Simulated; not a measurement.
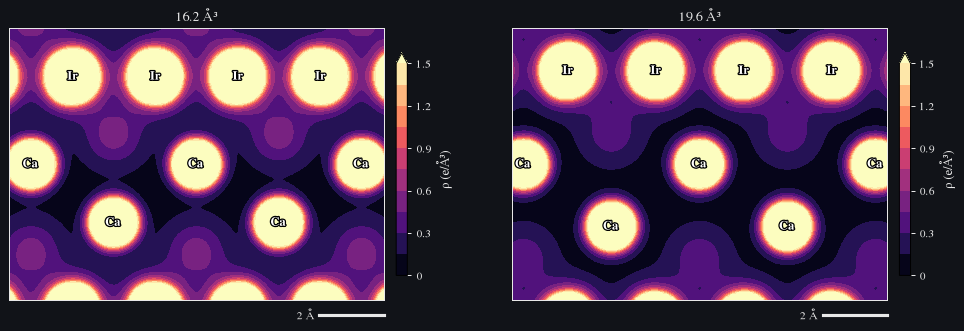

CaIr₂. The valence charge density (pseudo) of cells scaled evenly to different volumes (given per atom above each panel), on the (101̄) plane of each (indices in the axes of the cell below), at one length scale and on one colour scale.

A structure from a database of computed crystals, not necessarily the ambient phase; computed without spin polarisation.

Theory: DFT r2SCAN, scalar-relativistic, plane waves, PAW.

Core electrons are frozen (PAW), and the valence fields are smoothed inside the atomic spheres.

The largest cell:

```cif
data_structure
_symmetry_space_group_name_H-M 'P 1'
_symmetry_Int_Tables_number 1
_cell_length_a 5.4943
_cell_length_b 5.4943
_cell_length_c 5.4943
_cell_angle_alpha 60.000
_cell_angle_beta 60.000
_cell_angle_gamma 60.000
_cell_volume 117.28
loop_
_atom_site_label
_atom_site_type_symbol
_atom_site_fract_x
_atom_site_fract_y
_atom_site_fract_z
_atom_site_occupancy
Ca1 Ca 0.25000 0.25000 0.25000 1
Ca2 Ca 0.00000 0.00000 0.00000 1
Ir1 Ir 0.62500 0.62500 0.62500 1
Ir2 Ir 0.12500 0.62500 0.62500 1
Ir3 Ir 0.62500 0.12500 0.62500 1
Ir4 Ir 0.62500 0.62500 0.12500 1
```

| volume (Å³/atom) | Ir–Ir contact in the plane (Å) | ρ at its midpoint (e/Å³) | pressure (GPa) | 
| --- | --- | --- | --- |
| 16.17 | 2.579 | 0.551 | 21.4 | 
| 18.30 | 2.688 | ? | ? | 
| 19.55 | 2.747 | 0.411 | −13.8 | 

Q: What values belong in the row with question marks?

A: Over the known rows ln ρ falls by 1.74 per Å of Ir–Ir distance (the line through the two), which gives 0.456 e/Å³ at 2.688 Å; the calculation gives 0.451 e/Å³. For the pressure, a straight line in volume between the neighbouring rows gives −0.8 GPa; the calculation gives −5.0, lower because pressure rises ever faster on compression.

Run times: 3 timed runs behind this (r2SCAN single point; inputs of 6 atoms) took 15 to 27 s of wall time each, on 2 threads of Arm Neoverse V1 or Intel Xeon at 2.5 GHz (Skylake/Cascade Lake). Launch command: `dft run input.yaml --threads 2 --pin off --max-ram 5120MiB --backend cpu --events-out ev --progress --plain --runs-dir out`. The hosts were shared with other jobs. The program was a development build.
